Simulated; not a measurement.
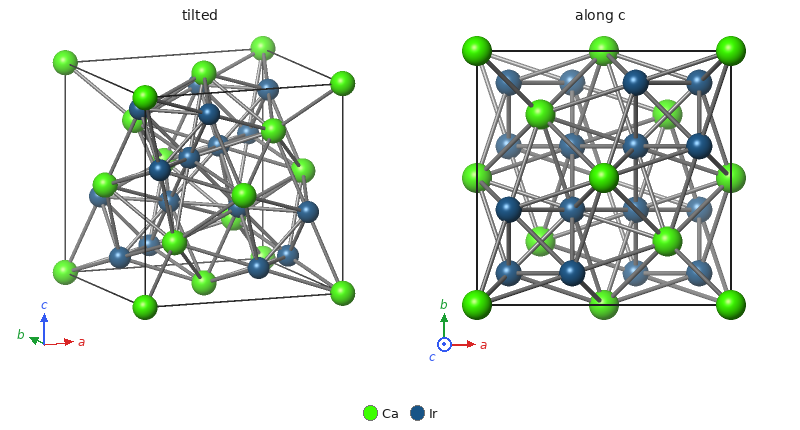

Crystal structure, ball-and-stick style, seen slightly off an axis and along the c axis. The conventional unit cell is outlined; an atom on or near a face, edge or corner is repeated at each equivalent position.

Q: Work out the formula from the picture.

A: CaIr2. The cell holds 8 Ca, 16 Ir, counting shared atoms by their share.

Q: Which Bravais lattice does it have?

A: Face-centred cubic.

Q: What space-group symmetry does the structure have?

A: Fd-3m (No. 227), with Ca on 8a and Ir on 16d.

Source of the structure: a structure listed in the Materials Project. The geometry was optimised with DFT PBEsol, scalar-relativistic, plane waves, PAW.

A run of the PBEsol cell relaxation behind this (6 atoms in its input) took 13 s on 2 threads of Intel Xeon 6975P-C (Granite Rapids), with a peak memory of 0.52 GiB. The host was shared with other jobs. The program was a development build.
